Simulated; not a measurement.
System: AlGaN₂ (space group P-4m2).

Computed with an electronic-structure code: plane-wave DFT, no spin polarisation; energies at scaled volumes of the given cell, shape and fractions fixed, counted from the fit's minimum, third-order Birch-Murnaghan fit. All runs: no spin polarisation.

- k mesh: 9×9×6
- occupations: Fermi–Dirac
- smearing width: 0.05 eV
- potentials: built-in PAW

Settings that differ: r2SCAN: density cutoff 2000 eV, wave cutoff 500 eV; LDA: density cutoff 1680 eV, wave cutoff 420 eV.

Predict the pressure against volume, with one curve for each functional. The cases: r2SCAN; LDA.

The fitted equilibrium volumes, smallest first, are LDA 10.637, r2SCAN 10.891 Å³/atom. The fitted bulk moduli, smallest first, are r2SCAN 203.5, LDA 205.9 GPa. For r2SCAN, the pressure falls from 13.81 GPa at volume 10.26 Å³/atom to −10.82 GPa at 11.56 Å³/atom, and changes sign near 10.89 Å³/atom. For LDA, the pressure falls from 8.11 GPa at volume 10.26 Å³/atom to −14.51 GPa at 11.56 Å³/atom, and changes sign near 10.64 Å³/atom.

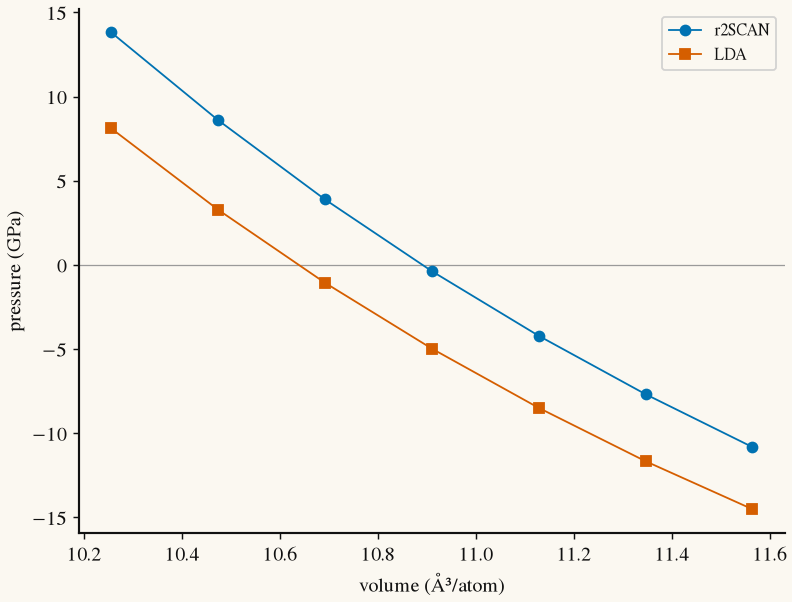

Note: the atomic fractions, and in a volume scan the shape, are frozen while scaling, which makes layered, chain and framework solids too stiff.

Wall times with 4 atoms in the input: LDA single point (7 runs), 2.7 to 3.8 s each; r2SCAN single point (7 runs), 6.1 to 7.7 s each; LDA equation of state, 20 s; r2SCAN equation of state, 48 s. They ran on 2 threads of Arm Neoverse V1. The times give a sense of scale, and aren't a controlled comparison. The hosts were shared with other jobs. The program was a development build.
